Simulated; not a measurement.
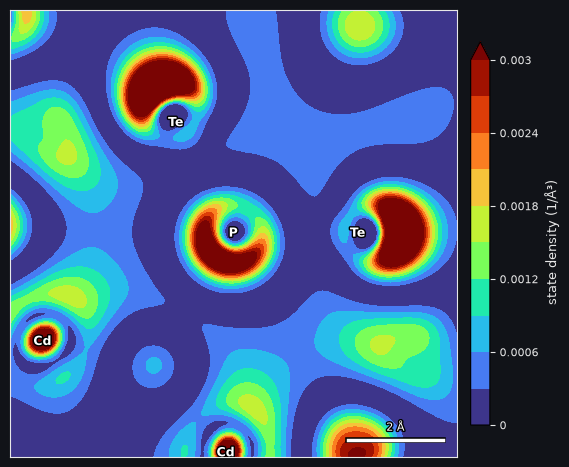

The picture shows: P on a cadmium site in CdTe (54-site supercell, relaxed). Density of the Kohn–Sham states between +0.47 and +0.55 eV from the Fermi level (set midway between the highest filled and lowest empty level), scaled to one electron: a map on a plane through the defect site (centre) and two of its neighbours; periodic copies of the defect may show near the edges.

Host space group F-43m; k mesh 1×1×1 (Γ alone, too coarse to place levels well against the band edges), Gaussian smearing of 0.05 eV; spin-polarised. The P atom has relaxed 0.7 Å away from where it was put; distances are from its end position. The defect started at one place with small seeded moments; other sites and spin states weren't tried.

The calculation used DFT PBE, scalar-relativistic, plane waves, PAW.

In a PAW calculation such maps are meaningful between the atoms, not at the nuclei.

Is this a localised defect state, and where does it sit?

Answer. The summed density of these states is spread over much of the cell: about 10 % lies on the four atoms within 2.7 Å of the site, out of 54.
- Shares are sums over atomic cells sized by the Bader volumes.
- Projected on a minimal set of atomic orbitals, a measure other than the cells, its character is Cd 5s (60 %), Te 5s (25 %) and Te 5p (10 %).
- The window holds 2 spin-orbitals, empty.
- The perfect supercell's gap on this k mesh is 0.8 eV (semilocal functionals narrow gaps, and a coarse mesh can miss the band edges).

Cost: 4 timed runs behind this (inputs of 54 atoms) took 26 s to 5.4 min of wall time each, on 8 threads of Arm Neoverse N1. Launch command: `dft run input.yaml --threads 8 --pin off --max-ram 16384MiB --backend cpu --events-out ev --progress --plain --runs-dir out`. The hosts were shared with other jobs. The program was a development build.
